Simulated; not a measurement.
System: Hf$_{3}$N$_{2}$ (slab).

```yaml
crystal:
  lattice:
    - [3.22607, 0.00000, 0.00000]
    - [0.00000, 8.01331, 0.00000]
    - [0.00000, 0.00000, 25.26345]
  atoms:
    - { symbol: N, position: [0.50000, 0.79042, 0.30645] }
    - { symbol: Hf, position: [0.00000, 0.64265, 0.31965] }
    - { symbol: Hf, position: [0.50000, 0.28812, 0.33774] }
    - { symbol: N, position: [0.00000, 0.11625, 0.35768] }
    - { symbol: Hf, position: [0.50000, 0.92778, 0.37625] }
    - { symbol: N, position: [0.00000, 0.73914, 0.40392] }
    - { symbol: Hf, position: [0.50000, 0.54778, 0.42699] }
    - { symbol: Hf, position: [0.00000, 0.21668, 0.44316] }
    - { symbol: N, position: [0.50000, 0.02442, 0.46429] }
    - { symbol: Hf, position: [0.00000, 0.84428, 0.48764] }
    - { symbol: N, position: [0.50000, 0.65851, 0.50945] }
    - { symbol: Hf, position: [0.00000, 0.46906, 0.53467] }
    - { symbol: Hf, position: [0.50000, 0.13518, 0.54970] }
    - { symbol: N, position: [0.00000, 0.94234, 0.57217] }
    - { symbol: Hf, position: [0.50000, 0.75138, 0.59392] }
    - { symbol: N, position: [0.00000, 0.56741, 0.61785] }
    - { symbol: Hf, position: [0.50000, 0.38705, 0.64125] }
    - { symbol: Hf, position: [0.00000, 0.02576, 0.65458] }
    - { symbol: N, position: [0.50000, 0.85550, 0.68060] }
    - { symbol: Hf, position: [0.00000, 0.66666, 0.69732] }
```

Theory: DFT PBE, scalar-relativistic, plane waves, PAW.

Question: Predict the valence pseudo-density and electron localisation function between the atoms.

Answer: Hf–N (2.03 Å): ρ at the midpoint is about 0.98 e/Å³; the ELF peaks at about 0.80 in the valence shell of N, 0.6 Å from its nucleus, and drops to about 0.25 between the two atoms; no shared electron pair shows on this line.
Hf–Hf (3.05 Å): ρ at the midpoint is about 0.22 e/Å³; the ELF is about 0.20 at the midpoint: no localised pair shows between them.
Hf–N (2.08 Å): the density is about 0.83 e/Å³ at the midpoint; the ELF peaks at about 0.80 in the valence shell of N, 0.6 Å from its nucleus, and drops to about 0.20 between the two atoms; no localised pair shows between them.

Question: Does the calculation give a band gap?

Answer: It has no gap at the Fermi level at this level of theory.

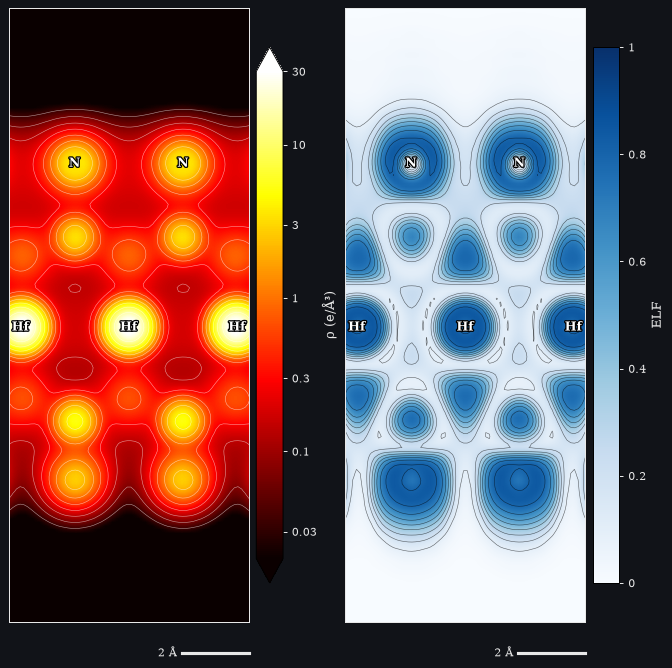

Computed valence pseudo-density and electron localisation function on the (010) plane of the calculation cell, a cut from vacuum to vacuum, in this order. Atoms just off the plane (N, 0.4 Å away and Hf, 0.7 Å away) can leave unmarked features too.

The density is the valence pseudo-density of a PAW calculation; it isn't the true density close to the nuclei.

Timing: the PBE single point behind this (20 atoms in its input) took 2.1 min of wall time on 8 threads of Intel Xeon 6975P-C (Granite Rapids), with a peak memory of 8.8 GiB. The command was `dft run input.yaml --threads 8 --pin off --max-ram 15360MiB --backend cpu --events-out ev --progress --plain --runs-dir out`. The host was shared, and the program was a development build.
